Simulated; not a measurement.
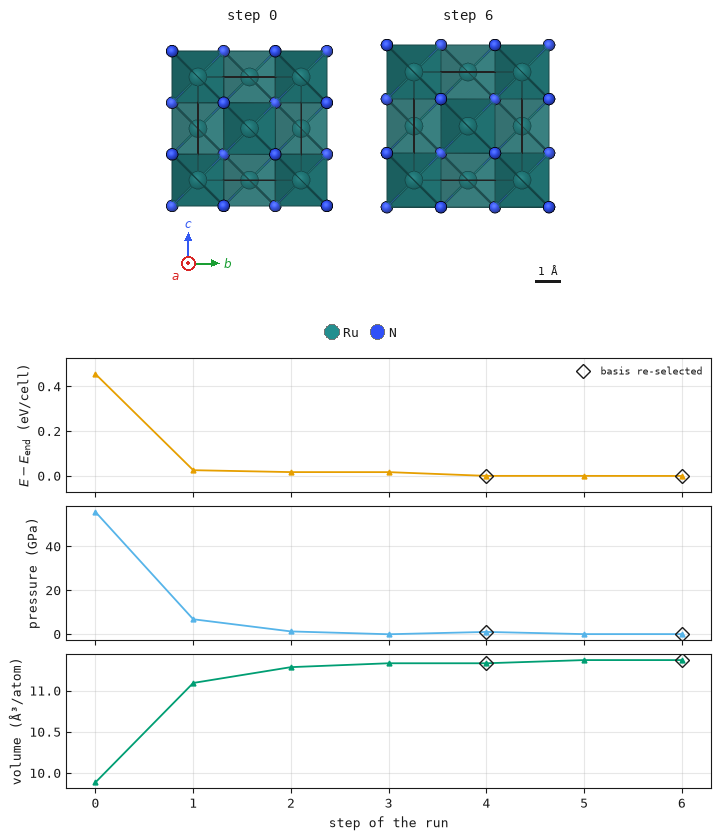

First and last geometry of a relaxation of crystalline RuN (a generated structure, set up in F-43m) (coarse preliminary run), with the history of the run. The picture is a polyhedral view of the conventional cell (4 times the calculation's cell), seen along the a axis. Lengths and directions refer to the drawn axes.

Case: Mn → Ru on all its sites, cell and atoms relaxed.

These are results of DFT PBEsol, scalar-relativistic, plane waves, PAW, not measurements.

Input
```yaml
crystal:
  lattice:
    - [0.0, 2.1463102211, 2.1463102211]
    - [2.1463102211, 0.0, 2.1463102211]
    - [2.1463102211, 2.1463102211, 0.0]
  atoms:
    - { symbol: Ru, position: [0.0, 0.0, 0.0] }
    - { symbol: "N", position: [0.25, 0.25, 0.25] }
basis:
  ecutwfc: 420
kpoints:
  mp_grid: { grid: [8, 8, 8] }
hamiltonian:
  xc: pbesol
scf:
  occupations: { method: gaussian, width: 0.1 }
output:
  forces: true
  stress: true
  eigenvalues: true
relax:
  adjacent_minimum: "off"
  f_tol: 0.05
  max_steps: 60
  cell: { stress_tol: 0.5 }
```

### What do the curves and the structures tell?

It converged. No atom moves by more than 0.005 Å relative to the cell. The drawn cell changes as follows: a = b = c 4.293 → 4.498 Å (+4.8 %); the volume changes by +15.0 %. Near-neighbour distances that change, for instance: Ru1–N2 1.859 → 1.948 Å. The space group stays F-43m (No. 216). Over 4 accepted moves (6 points after the start) the energy falls by 0.455 eV per cell of the calculation. All forces vanish by symmetry, so only the cell relaxes. The pressure goes from 55.72 to 0.06 GPa. The SCF was repeated twice at an unchanged geometry on a basis and grid sized afresh for the cell, which shifted the energy by 16.7 meV per cell of the calculation at most.

```
step  E − E(0), meV/atom  pressure, GPa  volume, Å³/atom                      note
   0                0.00          55.72            9.887                          
   1             -214.80           6.82           11.095                          
   2             -219.08           1.28           11.288                          
   3             -219.13          -0.01           11.335                          
   4             -227.51           1.05           11.335  same geometry, new basis
   5             -227.53           0.05           11.373                          
   6             -227.66           0.06           11.373  same geometry, new basis
```

Timing: the PBEsol cell relaxation behind this (2 atoms in its input) took 10 s (wall time) on one thread (processor not recorded). The program was a development build.
